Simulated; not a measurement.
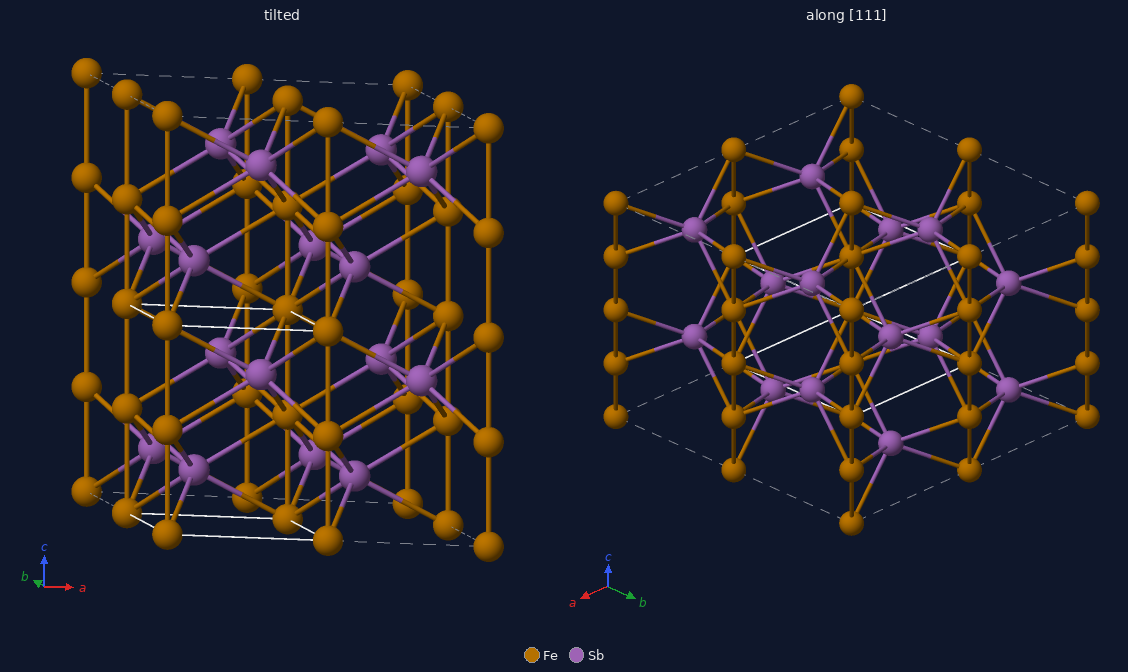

This ball-and-stick model is shown slightly off an axis and along [111]. 2×2×2 cells are drawn; the solid outline is the conventional unit cell. Cell: a = 4.060 Å, b = 4.060 Å, c = 5.130 Å, α = 90.00°, β = 90.00°, γ = 120.00°.

State composition, symmetry and coordination.

- Its composition is FeSb.
- Its lattice is primitive hexagonal, its space group P6_3/mmc (No. 194).
- The prototype is nickel arsenide (NiAs) type.
- Cell content 2 Fe, 2 Sb; Z = 2.
- Fe bonds to six Sb and two Fe in a distorted cubic arrangement (about 2.7 Å to Sb, 2.6 Å to Fe). Around each Sb lie six Fe at about 2.7 Å.
- The bonds build a three-dimensional framework.

The initial geometry was a structure as deposited in the Crystallography Open Database. Earlier steps of the study may have refined or changed the cell and positions. A calculation with the program used it as input.

Cost: the run behind this (4 atoms in its input) took 43 s on 2 threads (processor not recorded). The program was a development build.
